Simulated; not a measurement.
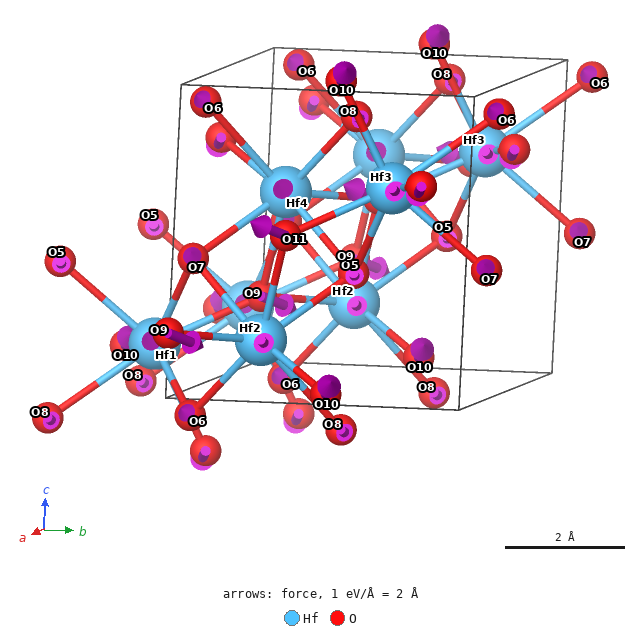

Starting geometry of a crystal of HfO$_{2}$ (set up in P2_1/c) with the computed forces as purple arrows. The picture is a ball-and-stick view of the cell of the calculation, repeated 2 × 1 × 1 with one cell outlined, seen slightly off an axis.

Theory: DFT PBE+D3(BJ), scalar-relativistic, plane waves, PAW. Settings: plane-wave cutoff 420 eV; k-point mesh 6 × 6 × 6; occupations gaussian; smearing width 0.02 eV; no spin polarisation; cell and atoms relaxed; force threshold 0.005 eV/Å; at most 80 steps.

What follows when this structure is relaxed?

It isn't relaxed: the largest force vector, on O atoms, is 0.48 eV/Å. The final displacements follow the starting forces only in part (cosine between the two patterns 0.73). After 7 accepted moves (9 points after the start) the energy has fallen by 3.5 meV per atom. Largest force component: 0.42 eV/Å at the start, 0.00071 eV/Å at the end. The pressure goes from 2.59 to 0.01 GPa. The SCF was repeated twice at an unchanged geometry on a basis and grid sized afresh for the cell, which shifted the energy by 0.5 meV per atom at most. The largest moves relative to the cell, 0.036 Å, are those of O atoms. By element the largest moves are O 0.036 Å, Hf 0.015 Å. The drawn cell changes as follows: a 5.118 → 5.126 Å (+0.2 %), b 5.186 → 5.202 Å (+0.3 %), c 5.284 → 5.306 Å (+0.4 %), β 99.4° → 99.5°; the volume changes by +0.8 %. Among the contacts that change: Hf–O 2.124 → 2.148 Å, Hf–Hf 3.307 → 3.324 Å, Hf–O 2.229 → 2.244 Å, Hf–O 2.034 → 2.047 Å. The space group stays P2_1/c (No. 14).

A run of the PBE+D3(BJ) cell relaxation behind this (12 atoms in its input) took 2 min (wall time) on 8 threads of Intel Xeon Platinum 8259CL (Skylake/Cascade Lake), with a peak memory of 1.4 GiB. The command was `dft run input.yaml --threads 8 --pin off --max-ram 20480MiB --backend cpu --events-out ev --progress --plain --runs-dir out`. The host was shared with other jobs. The program was a development build.
